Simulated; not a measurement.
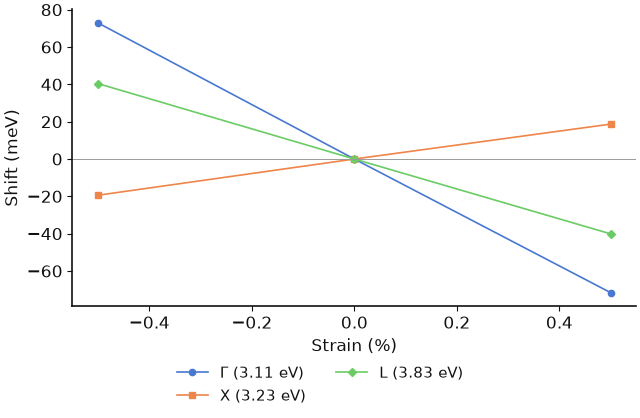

Shifts of the lowest conduction level at the points named, against the centre of the valence top at Γ (unstrained energies in the legend).

System: zincblende MgTe, space group F-43m, 2 atoms in the primitive cell, in a cell relaxed beforehand; cubic a = 6.464 Å. Here all lengths are changed by ±0.5 %, and the atoms are carried along without relaxing. r2SCAN, built-in PAW set, no spin polarisation, no spin-orbit coupling, 6×6×6 k mesh, 500 eV cutoff.

**How fast does each conduction level move?**

For each 1 % of strain: −144 meV at Γ, +38 meV at X and −80 meV at L. Over dlnV = 3 % that gives deformation potentials of −4.8 eV at Γ, +1.3 eV at X and −2.7 eV at L, against the valence top.

Spin-orbit coupling is left out, which matters for Te. The PAW data sets were made with another functional. LDA, GGA and most meta-GGA functionals understate gaps. The usual form of MgTe is wurtzite or NiAs-type.

Timing: 3 timed runs behind this (inputs of 2 atoms) took 2.5 to 2.8 s of wall time each, on one thread of AMD EPYC 9R45 (Zen 5). The hosts were shared, and the program was a development build.
